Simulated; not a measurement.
System: SiO$_{2}$, space group P4_12_12, 12 atoms in the cell.

```xyz
12
Lattice="4.9820 0.0000 0.0000 0.0000 4.9820 0.0000 0.0000 0.0000 6.9630" Properties=species:S:1:pos:R:3 pbc="T T T"
Si    3.9805    1.0015    5.2222
Si    3.4925    3.4925    3.4815
Si    1.0015    3.9805    1.7408
Si    1.4895    1.4895    0.0000
O     0.5155    1.1951    5.7227
O     1.2959    3.0065    0.5004
O     4.4665    3.7869    2.2412
O     3.6861    1.9755    3.9819
O     3.0065    1.2959    6.4626
O     3.7869    4.4665    4.7218
O     1.9755    3.6861    2.9811
O     1.1951    0.5155    1.2403
```

PBE, built-in PAW, no spin polarisation, no spin-orbit coupling, 5×5×3 k mesh, 420 eV cutoff, Fermi-Dirac smearing of 0.05 eV.

Predict the main features of the band structure. The path is Γ–X–M–Γ–Z–R–A–Z|X–R|M–A.

The bands leave a gap. The gap along this path is 5.76 eV and direct: both edges lie at Γ. The top valence level at Γ is a single band, not degenerate (spin aside). The direct gaps are 8.28 eV at X, 7.39 eV at Z and 5.76 eV at Γ.

The cell was measured hot, at 340 K. LDA, GGA and most meta-GGA functionals understate gaps. The cell is at 6 GPa in this functional. The usual form of SiO2 is α-quartz.

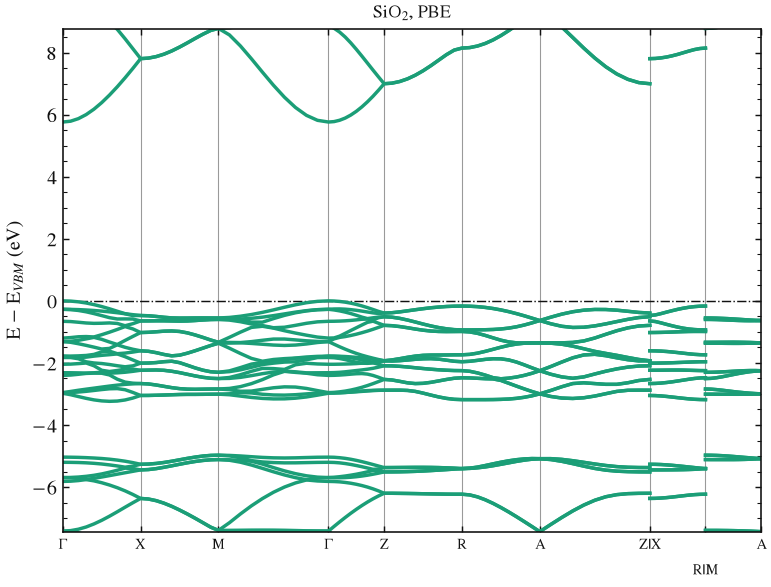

Band structure. Energies are counted from the top of the valence band.

Timing: the PBE band structure behind this (12 atoms in its input) took 25 s (wall time) on 4 threads of Arm Neoverse V1, with a peak memory of 0.86 GiB. The command was `dft run input.yaml --threads 4 --pin off --max-ram 11264MiB --backend cpu --events-out ev --progress --plain --runs-dir out`. The host was shared, and the program was a development build.
